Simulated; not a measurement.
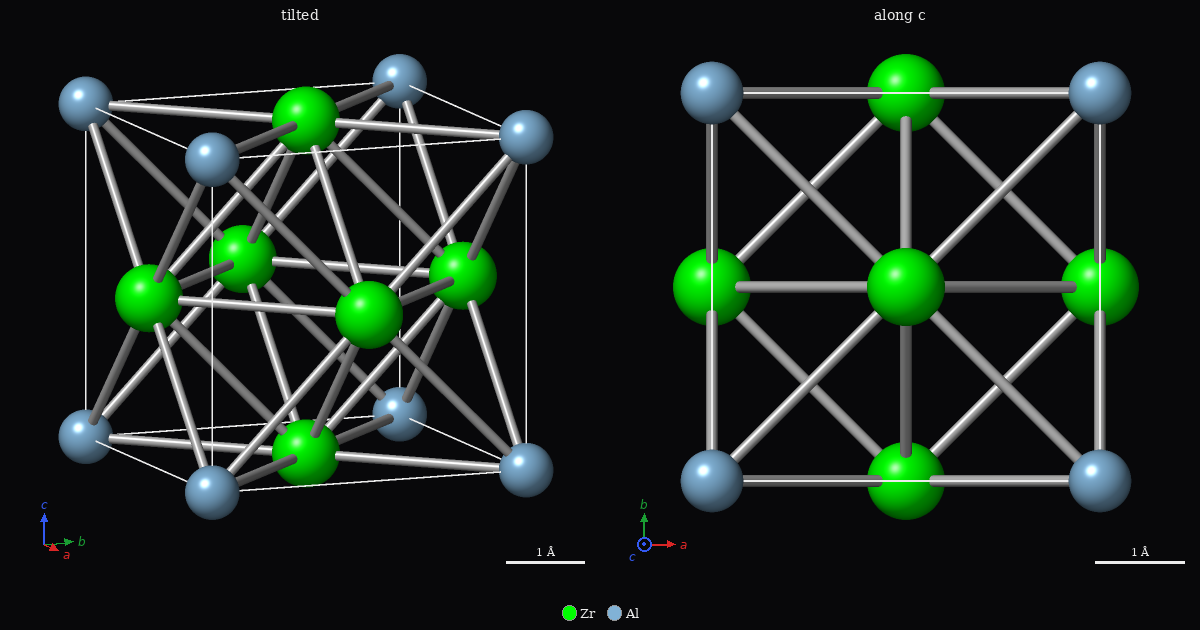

Structure drawing (ball-and-stick), viewed slightly off an axis and along the c axis. The frame is the conventional unit cell; atoms at its boundary are shown with their periodic copies. Cell: a = 4.38 Å, b = 4.38 Å, c = 4.38 Å, α = 90.00°, β = 90.00°, γ = 90.00°.

The cell started as a structure as deposited in the Crystallography Open Database. Earlier steps of the study may have refined or changed the cell and positions. A calculation with the program used it as input.

Question: Caption:

Answer: The stoichiometry is Zr3Al. The symmetry is that of Pm-3m (No. 221), on a primitive cubic lattice. It adopts the structure known as Cu₃Au (L1₂) type. Atoms per cell: 4 (3 Zr, 1 Al). Zr is linked to eight Zr and four Al in a cuboctahedral arrangement (about 3.1 Å to Zr, 3.1 Å to Al). Al is coordinated by twelve Zr in a cuboctahedral arrangement at about 3.1 Å. The bonds build a three-dimensional framework.

Level of theory and settings: unnamed code, DFT r2SCAN, scalar-relativistic, plane waves, PAW, a kinetic-energy cutoff of 500 eV, Brillouin-zone sampling on a 10×10×10 mesh, Gaussian smearing of 0.1 eV, no spin polarisation.

Question: Predict the gap.

Answer: No gap: in this calculation bands cross the Fermi level.

Question: What does a Bader analysis give?

Answer: Zr +0.42 e; Al -1.26 e.

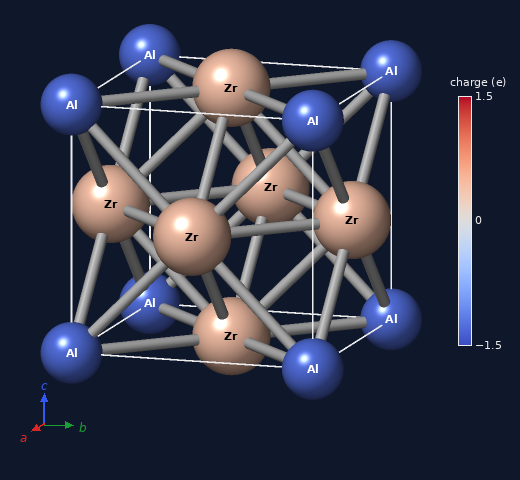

The atoms coloured by those charges. The run's cell of 4 atoms is drawn.

Question: Does this geometry sit at a stationary point of the energy?

Answer: Yes. All forces vanish to within 0.01 eV/Å. The pressure is 0.0 GPa, close to zero.

Run time: the r2SCAN single point behind this (4 atoms in its input) took 48 s of wall time on one thread of AMD EPYC 7R43 (Zen 3). Launch command: `dft run input.yaml --threads 1 --pin off --max-ram 2560MiB --backend cpu --events-out ev --progress --plain --runs-dir out`. The host was shared, and the program was a development build.
